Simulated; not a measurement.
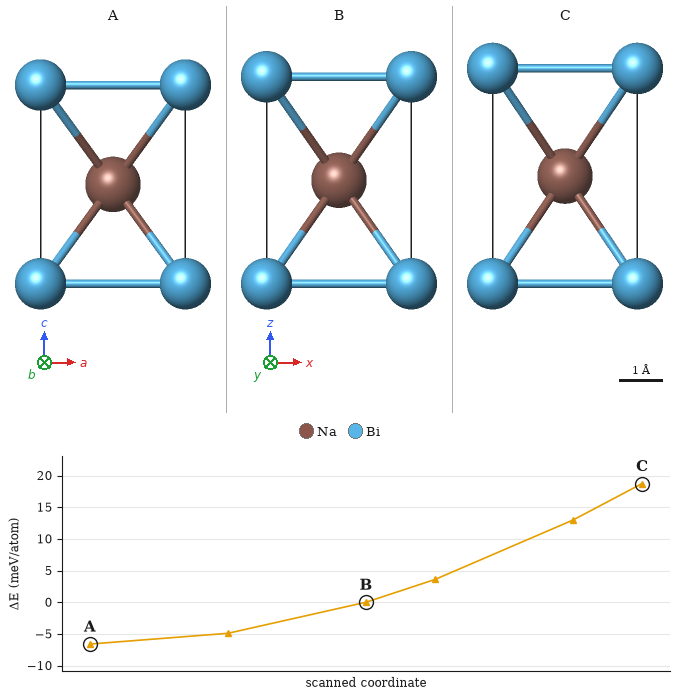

A scan of crystalline NaBi (P4/mmm) along one coordinate. x, y and z are the Cartesian axes of the input. Style: ball-and-stick. Shown: the cell of the calculation, along the b axis.

Computed with DFT LDA, scalar-relativistic, plane waves, PAW. Set-up: plane-wave cutoff 420 eV; k-point mesh 14 × 14 × 10; occupations gaussian; smearing width 0.15 eV; no spin polarisation. Energies (free energies at the smearing named) are counted from the cell as listed in its source, which wasn't relaxed.

What is being scanned?

Answer. The cell is strained along z alone, with the atoms kept at their fractional coordinates. In the frames the strain is −0.04 (A), 0.00 (B), 0.04 (C). Of the computed points the lowest is at the strain −0.04, −6.6 meV/atom. The end points stand at −6.6 meV/atom (−0.04) and 18.7 meV/atom (0.04). The unrelaxed reference is under a pressure of −1.9 GPa, which tilts the curve. The distortion keeps the space group P4/mmm. At the strain −0.04 the cell of the drawing goes c 4.867 → 4.672 Å.

Cost: 6 of the runs behind this (LDA single point; inputs of 2 atoms) took 7 to 8.8 s of wall time each (median 7.4 s), on one thread (processor not recorded). The program was a development build.
